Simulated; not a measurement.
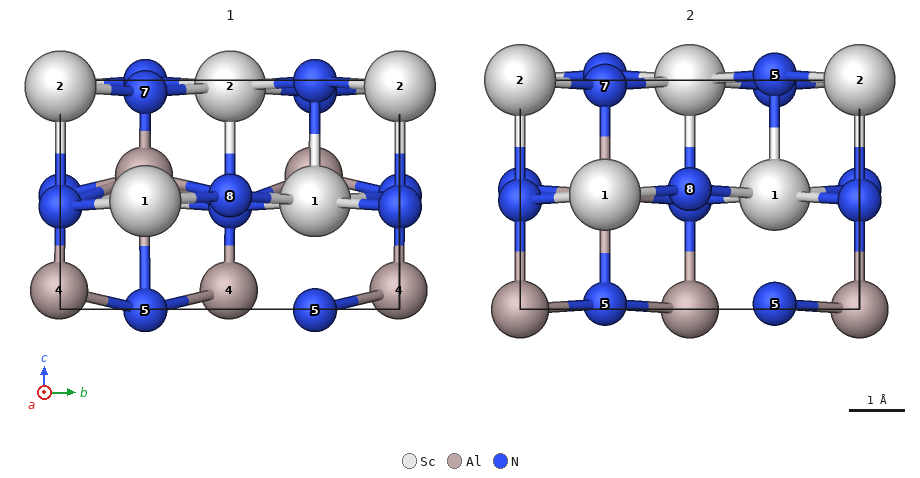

Two geometries of crystalline ScAlN₂ (set up in P1), drawn at one scale. One is the start of a relaxation, the other its converged end. A ball-and-stick model of the larger cell on standard axes (2 times the calculation's cell), seen along the a axis.

Method: DFT PBE, scalar-relativistic, plane waves, PAW. Settings: plane-wave cutoff 420 eV; k-point mesh 8 × 8 × 8; occupations gaussian; smearing width 0.05 eV; no spin polarisation; cell and atoms relaxed; force threshold 0.01 eV/Å; at most 80 steps.

### Which one is relaxed?

Structure 2 is the relaxed one. Case: all Al atoms moved 0.5 Å in one direction; relaxed back. The energy falls by 4.520 eV per cell of the calculation in 5 accepted moves (6 points after the start). The largest force component goes from 13 to 0.004 eV/Å. The pressure goes from 24.38 to −0.01 GPa. At 1 point the geometry stayed and the basis and grid were re-selected for the new cell (energy shift of less than 0.05 meV per cell of the calculation at most each time). The largest moves, 0.38 Å, are those of Al atoms. By element the largest moves are Al 0.38 Å, N 0.13 Å, Sc 0.12 Å. The cell stays as it was. Some distances before and after: Al–N 2.468 → 1.997 Å, Al–N 1.543 → 1.997 Å, Al–Sc 2.623 → 3.038 Å, Al–Sc 2.653 → 3.038 Å. Bond angles that change, for instance: N–Al–N 150.4° → 174.7°, Al–N–Al 150.4° → 174.7°, Al–N–Al 110.6° → 92.6°. Within 0.06 Å the space group is Cc at the start and I4_1/amd at the end; at a tighter tolerance it can be lower. Cost: 4.5 min on 2 threads of Arm Neoverse V2, with other jobs on the host, peak memory 0.79 GiB.
